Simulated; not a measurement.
## Single-point calculation of BaNiS$_{2}$ (part 3 of 3)

The same run, continued: BaNiS$_{2}$ (8 atoms in the cell); DFT LDA+U+J, scalar-relativistic, plane waves, PAW, U = 2 eV, J = 0.9 eV on Ni atom 3 d; U = 2 eV, J = 0.9 eV on Ni atom 4 d, spin-polarised; cutoff 420 eV, 4×4×2 k-mesh, Gaussian smearing of 0.05 eV, collinear spins. The structure derives from an entry of the Crystallography Open Database. It belongs to a series of runs on one base structure; here: random orbitals: pairs, low filling.

Geometry of the input (Å; fractional positions):
```
4.4300  0.0000  0.0000
0.0000  4.4300  0.0000
0.0000  0.0000  8.8930
Ba 0.5000  0.0000  0.8048
Ba 0.0000  0.5000  0.1952
Ni 0.5000  0.0000  0.4135
Ni 0.0000  0.5000  0.5865
S  0.0000  0.0000  0.5000
S  0.5000  0.5000  0.5000
S  0.5000  0.0000  0.1528
S  0.0000  0.5000  0.8472
```

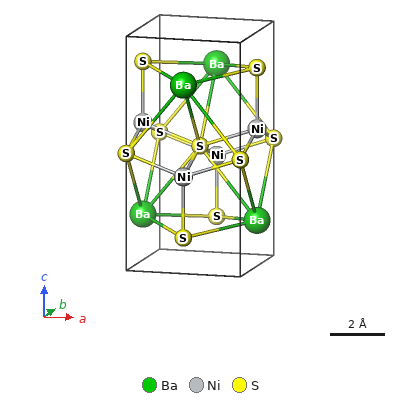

The structure (ball-and-stick view of the cell of the calculation, seen slightly off an axis).

Output, continued:
```
--- Per-component energies (eV) ---
  E_band       = -908.743796
  E_kinetic    = 1333.034188
  E_local      = -13804.035000  (includes V_loc(G=0)·N_el)
  E_nonlocal   = 1522.479358
  E_hartree    = 6021.807857
  E_xc         = -889.128361
  E_vxc        = -843.196518  (∫ρ·V_xc dr)
  E_hubbard    = -0.124249  (on-site DFT+U / exact-exchange correction)
  E_vhub       = -0.248497  (the Hubbard potential's part of the band-sum identity)
  E_paw        = -15522.269038  (= ΣΔE_a)
  E_vpaw       = -1160.391728  (= ΣTr[D̂ρ^β])
  E_aug_tail   = 0.000871  (compensation charges beyond the density's cutoff)
  E_ewald      = -5258.154524
  E_core_change = 2.046062  (= ΣΔE_core)
  E_smearing   = -0.010290  (= −TS)
  E_closure    = 0.000000  (closes the sum)
  Σ components = -26594.353125   (vs F -26594.353125, Δ=0.00e0)
--- DFT+U+J on-site energies (Liechtenstein; amf double counting; per corrected site; eV) ---
  site 2 (l=d): U=2.0000  J=0.9000  Tr N=8.7822  E_int=55.433259  E_dc=55.495378  E_U=-0.062118
  site 3 (l=d): U=2.0000  J=0.9000  Tr N=8.7821  E_int=55.432454  E_dc=55.494584  E_U=-0.062130
--- Specified on-site occupations, and those of the state reported ---
  electrons in the specified blocks: 15.6000 specified, 17.5642 found
  site 2 (l=d) ↑: largest change of an orbital's occupation 0.9334; electrons 3.9000 specified, 4.5690 found; spectral distance 0.8159
  site 3 (l=d) ↑: largest change of an orbital's occupation 0.9246; electrons 3.9000 specified, 4.5690 found; spectral distance 0.8159
  site 2 (l=d) ↓: largest change of an orbital's occupation 0.8420; electrons 3.9000 specified, 4.2131 found; spectral distance 0.6359
  site 3 (l=d) ↓: largest change of an orbital's occupation 0.7205; electrons 3.9000 specified, 4.2131 found; spectral distance 0.6359
--- Forces (eV/Å), atoms counted from 1 ---
  atom   1  Ba    -0.00000015     0.00000005    -0.14708132
  atom   2  Ba     0.00000083     0.00000001     0.14711600
  atom   3  Ni     0.00000077     0.00000023    -0.09601706
  atom   4  Ni     0.00000655    -0.00000023     0.09600991
  atom   5  S     -0.00000120     0.00000015     0.00006348
  atom   6  S     -0.00000707    -0.00000021     0.00000822
  atom   7  S     -0.00000058    -0.00000001     0.54606135
  atom   8  S      0.00000088     0.00000002    -0.54610140
  max |Σ_I F_I| component: 5.92e-5 eV/Å
--- Stress (GPa, compression-positive) ---
       -6.256340       0.000001       0.000006
        0.000001      -6.256094      -0.000002
        0.000006      -0.000002      -5.400557
  P = ⅓ Tr σ = -5.9710 GPa (-59.710 kbar)
--- Band table (eV; the first three rows and the last of 40) ---
  k-point 0 ↑: bands = ["-93.7077", "-93.7076", "-54.5950", "-54.5950", "-54.5936", "-54.5935", "-54.4212", "-54.4206", "-17.9617", "-17.9382", "-5.6591", "-3.6746", "-3.3633", "-3.3165", "-3.1244", "-3.1244", "-3.0431", "-3.0431", "-2.5768", "-2.2224", "3.3489", "3.3489", "3.8687", "4.9898", "5.6237", "5.9047", "6.2000", "6.2000", "6.4338", "6.9594", "6.9594", "7.1698", "7.4296", "7.4296", "7.5760", "7.6473", "8.1515", "8.1515", "8.4570", "8.9583", "8.9583", "9.4515", "10.2434", "10.3271", "11.8328", "12.1644", "12.4791", "12.8661", "12.8661"]
  k-point 1 ↑: bands = ["-93.7077", "-93.7076", "-54.5950", "-54.5949", "-54.5936", "-54.5935", "-54.4212", "-54.4206", "-17.9604", "-17.9394", "-5.6659", "-3.7994", "-3.3165", "-3.1178", "-3.1178", "-3.0500", "-3.0500", "-3.0433", "-2.5474", "-2.4700", "3.3517", "3.3517", "4.0886", "4.9873", "5.3724", "5.8152", "6.2096", "6.2096", "6.4340", "7.0114", "7.0114", "7.1696", "7.2313", "7.2313", "7.5762", "7.9773", "8.4314", "8.5057", "8.5057", "8.7740", "8.7740", "8.9018", "10.5874", "10.9235", "11.0431", "12.1527", "12.1527", "12.6886", "12.7645"]
  k-point 2 ↑: bands = ["-93.7077", "-93.7076", "-54.5948", "-54.5947", "-54.5938", "-54.5937", "-54.4211", "-54.4207", "-17.9476", "-17.9309", "-5.3721", "-4.0307", "-4.0056", "-3.6450", "-3.0901", "-3.0755", "-3.0343", "-3.0172", "-1.9156", "-1.8074", "3.3070", "3.6019", "4.1657", "4.7768", "5.3478", "5.5332", "5.8809", "6.1092", "6.3541", "6.4464", "6.5580", "6.6199", "7.2087", "7.2839", "7.4545", "7.5687", "7.8839", "7.9056", "8.1840", "8.7514", "8.8233", "9.1459", "11.3904", "11.5324", "12.4139", "13.1061", "13.1583", "13.1903", "13.4103"]
  k-point 19 ↓: bands = ["-93.2720", "-93.2719", "-54.1440", "-54.1440", "-54.1421", "-54.1421", "-54.0587", "-54.0586", "-17.9082", "-17.9082", "-4.2814", "-4.2814", "-3.5090", "-3.5090", "-3.4653", "-3.4653", "-3.1288", "-3.1288", "-2.4211", "-2.4211", "2.1372", "2.1372", "5.3996", "5.3996", "5.7406", "5.7406", "5.9866", "5.9867", "6.7911", "6.7911", "6.9481", "6.9481", "7.1766", "7.1766", "7.6740", "7.6740", "8.2252", "8.2252", "8.2479", "8.2480", "10.8810", "10.8811", "12.5866", "12.5866", "12.7440", "12.7440", "13.1127", "13.1127", "14.4215"]
Occupation matrices written to [file]
--- Löwdin populations: 8 sites ---
  site symbol       q [e]    m [muB]
     0     Ba      8.3708     0.0000
     1     Ba      8.3708     0.0000
     2     Ni     17.4298     0.3489
     3     Ni     17.4298     0.3490
     4      S      6.5388     0.1133
     5      S      6.5388     0.1133
     6      S      7.0747     0.0395
     7      S      7.0747     0.0395
  spilling = 0.014646 (of n_electrons = 80.000000)
--- Occupation matrices: 2 shells (run DFT+U table (all-electron-ortho-atomic); ε = 3.64e-3) ---
  Ni2 d_3D: site group C4v (4mm)
  Ni2 d_3D up     Tr n = 4.5690  λ = 0.829 0.872 0.945 0.945 0.979  [x2-y2 1.00 B1(1.00) | z2 1.00 A1(1.00) | 2× xz 0.50 E(1.00) | xy 1.00 B2(1.00)]
  Ni2 d_3D dn     Tr n = 4.2131  λ = 0.621 0.774 0.921 0.921 0.975  [x2-y2 1.00 B1(1.00) | z2 1.00 A1(1.00) | 2× xz 0.50 E(1.00) | xy 1.00 B2(1.00)]
  specified occupation → Ni2 d_3D up: matrix, ‖Δ‖_F = 0.9495, Tr Δ = -0.6690, displaced = 0.5993, d_λ = 0.8159; orbital distance = 1.4142
  specified occupation → Ni2 d_3D dn: matrix, ‖Δ‖_F = 0.9129, Tr Δ = -0.3131, displaced = 0.6902, d_λ = 0.6359; orbital distance = 1.2261
  Ni3 d_3D: site group C4v (4mm)
  Ni3 d_3D up     Tr n = 4.5690  λ = 0.829 0.872 0.945 0.945 0.979  [x2-y2 1.00 B1(1.00) | z2 1.00 A1(1.00) | 2× xz 0.50 E(1.00) | xy 1.00 B2(1.00)]
  Ni3 d_3D dn     Tr n = 4.2131  λ = 0.621 0.774 0.921 0.921 0.975  [x2-y2 1.00 B1(1.00) | z2 1.00 A1(1.00) | 2× xz 0.50 E(1.00) | xy 1.00 B2(1.00)]
  specified occupation → Ni3 d_3D up: matrix, ‖Δ‖_F = 0.9408, Tr Δ = -0.6690, displaced = 0.5993, d_λ = 0.8159; orbital distance = 1.4142
  specified occupation → Ni3 d_3D dn: matrix, ‖Δ‖_F = 0.7894, Tr Δ = -0.3131, displaced = 0.5687, d_λ = 0.6359; orbital distance = 1.2260
  Tr n, λ and their labels are of the run-group-symmetrised matrices; stabiliser: 16 of 32 elements of G0×{1,Θ} (closed), max defect 1.3e-4 at τ = 7.7e-4
```

Results in brief:

- outcome: converged
- space group (tolerance 0.01 Å): P4/nmm (129)
- electrons treated: 80
- free energy: −26594.3531 eV
- Fermi energy: 8.812 eV
- gap on the k-point mesh: none (metallic)
- net moment of the cell: 1.01 μB
- integrated absolute moment: 1.01 μB
- pressure: −5.97 GPa
- largest force (length of the vector): 0.546 eV/Å
- hardware: 4 threads of Arm Neoverse V1, 24 GiB of memory available, shared host
- wall time: 44 s (CPU time 2.9 min)
- peak memory: 0.7 GiB

Notes:

The program warns: starting moments were lost or changed; the typed occupations were not kept; the occupation matrices lower the symmetry. The cell is under a tension of 6.0 GPa at this level, so it is not at its volume of zero pressure.
